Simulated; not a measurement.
Si

Input file:

```
crystal:
  lattice:
    - [-2.4025781503, 2.4025781503, 1.3467577299]
    - [2.4025781503, -2.4025781503, 1.3467577299]
    - [2.4025781503, 2.4025781503, -1.3467577299]
  atoms:
    - { symbol: Si, position: [0.5, 0.5, 0.0] }
    - { symbol: Si, position: [0.25, 0.75, 0.5] }
hamiltonian:
  xc: hse06
  pseudopotentials: { kind: paw }
kpoints:
  mp_grid: { grid: [8, 8, 8] }
scf:
  occupations: { method: fermi_dirac, width: 0.05 }
output:
  forces: true
  stress: true
  eigenvalues: true
  write_density: true
  write_potential: true
  elf: true
  volumetric_format: npy
```

Below, planes, directions and counts refer to the conventional cell (a = 4.81 Å, b = 4.81 Å, c = 2.69 Å, α = 90.00°, β = 90.00°, γ = 90.00°).

Space group I4₁/amd; a cell that goes back to a database of computed crystals (as listed there, or changed since), not necessarily the ambient phase; computed pressure about −3 GPa in this cell.

All numbers below come from an electronic-structure code, Kohn-Sham DFT of a periodic cell, HSE06, built-in PAW.

What will maps of the valence pseudo-density and electron localisation function show?

Answer. Si–Si (2.50 Å): ρ at the midpoint is about 0.44 e/Å³; the ELF peaks at about 0.90 between the atoms.

Metal or insulator at this level of theory?

Answer. It is gapless in this calculation (a metal or semimetal).

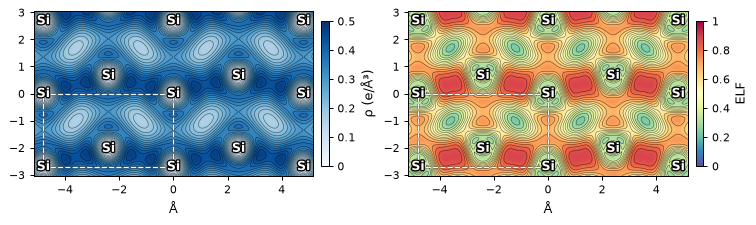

Computed valence pseudo-density and electron localisation function on the (100) plane of the conventional cell, in this order. 

Core electrons are frozen (PAW), and the valence fields are smoothed inside the atomic spheres.

Timing: a run of the HSE06 single point behind this (2 atoms in its input) took 25 s (wall time) on one NVIDIA H100 GPU, with 2 threads of AMD EPYC 7R13 (Zen 3). The host was shared, and the program was a development build.
